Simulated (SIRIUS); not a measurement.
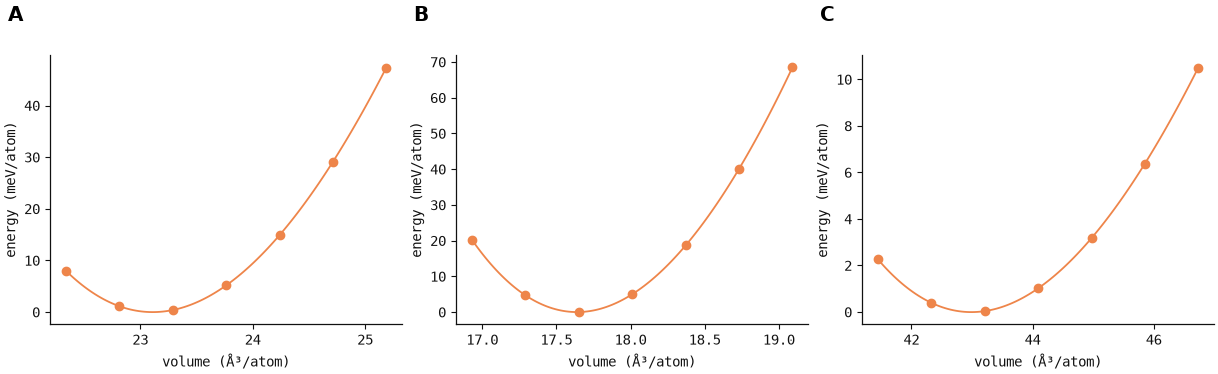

Each panel shows the energy against volume for one of these solids: KI, Fm-3m (No. 225); Ta, Im-3m (No. 229); ZrS₂, P-3m1 (No. 164).

Computed with SIRIUS 7.10.0: plane-wave DFT, no spin polarisation; energies at scaled volumes of the given cell, shape and fractions fixed, counted from the fit's minimum, third-order Birch-Murnaghan fit. Level: PBEsol.

Match the panels to the solids.

A is ZrS₂ (energy from 0.39 meV/atom to 47.35 meV/atom, V0 23.11 Å³/atom, B0 94 GPa); B is Ta (energy from 0.00 meV/atom to 68.47 meV/atom, V0 17.64 Å³/atom, B0 212 GPa); C is KI (energy from 0.04 meV/atom to 10.50 meV/atom, V0 42.99 Å³/atom, B0 12.2 GPa).

For ZrS₂, limits of the calculation: the atomic fractions, and in a volume scan the shape, are frozen while scaling, which makes layered, chain and framework solids too stiff.

Timing: 3 timed runs behind this (PBEsol equation of state) needed 80 s to 18 min of wall time each, on one thread of various Arm Neoverse processors. The hosts were shared with other jobs.
